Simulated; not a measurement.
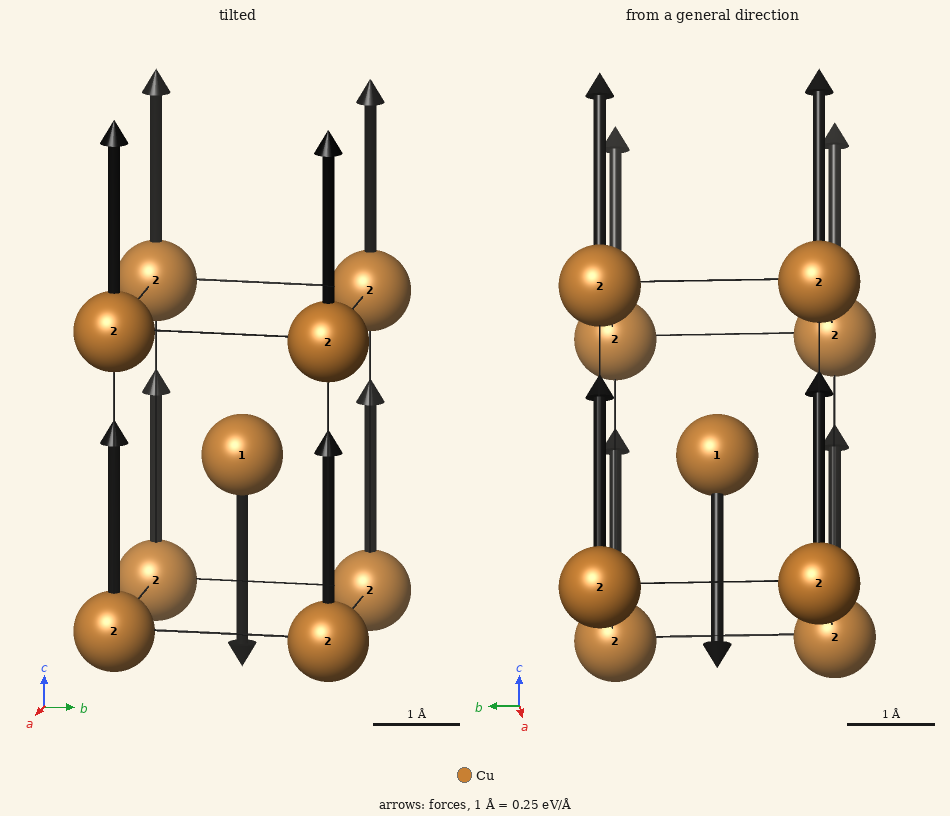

An orthographic spheres-only view of the structure, slightly off an axis and from a general direction. The frame is the simulation cell; atoms at its boundary are shown with their periodic copies. The arrows are the computed forces on the atoms.

System: Cu. The calculation: DFT PBE, scalar-relativistic, plane waves, PAW, with 420 eV cutoff, the zone sampled with 18×18×14 points, Gaussian smearing of 0.15 eV, no spin polarisation.

Q: Is the structure at a minimum of the energy?

A: No. The atoms still feel forces of up to about 0.53 eV/Å, far above a usual threshold of 0.01 to 0.03 eV/Å.

Q: Name the atom under the greatest force.

A: Cu1 and Cu2, about 0.53 eV/Å.

It goes back to a structure as deposited in the Crystallography Open Database. The cell was then strained or its atoms displaced on purpose. It went into a calculation with the program.

Run time: the PBE single point behind this (2 atoms in its input) took 5.4 s of wall time on 2 threads of Arm Neoverse V2, with a peak memory of 0.44 GiB. The host was shared, and the program was a development build.
